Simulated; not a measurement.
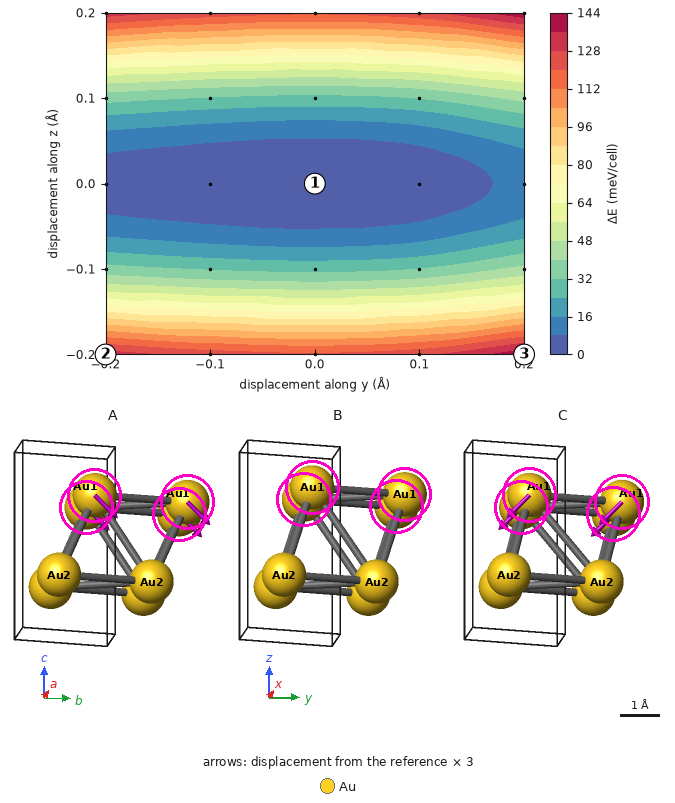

Energy scan for crystalline Au (P6_3/mmc), in which Au1 (one in each cell of 2 atoms) is moved over the plane of the Cartesian directions y and z, all else fixed. The map is interpolated between the computed points (dots). The frames are shuffled; each belongs to one numbered point. A ball-and-stick model of the cell of the calculation, repeated 2 × 2 × 1 with one cell outlined, seen nearly along the normal of the scanned plane. The ringed atoms are those of the scanned coordinates. Purple arrows: displacements from the reference.

Theory: DFT PBEsol, scalar-relativistic, plane waves, PAW. Set-up: plane-wave cutoff 420 eV; k-point mesh 18 × 18 × 10; occupations gaussian; smearing width 0.15 eV; no spin polarisation. Energies (free energies at the smearing named) are counted from the cell as listed in its source, which wasn't relaxed.

### Which frame belongs to which numbered point?

Point 1 is frame B, at (0.00, 0.00) and 0.0 meV/cell; 2 is frame C, at (−0.20, −0.20) and 132.0 meV/cell; 3 is frame A, at (0.20, −0.20) and 141.5 meV/cell. In pairs of (displacement along y (Å); displacement along z (Å)): the lowest computed point lies at (0.00, 0.00) (0.0 meV/cell), the highest at (0.20, −0.20), (0.20, 0.20) (141.5 meV/cell).  Over the ranges scanned the energy rises more along the second axis, the displacement along z.

Time and hardware: 15 of the runs behind this (PBEsol single point; inputs of 2 atoms) took 7.1 to 41 s of wall time each (median 29 s), on one thread of Arm Neoverse V1 or Arm Neoverse V2. Launch command: `dft run input.yaml --threads 1 --pin off --max-ram 2560MiB --backend cpu --events-out ev --progress --plain --runs-dir out`. The hosts were shared, so the times are rough. The program was a development build.
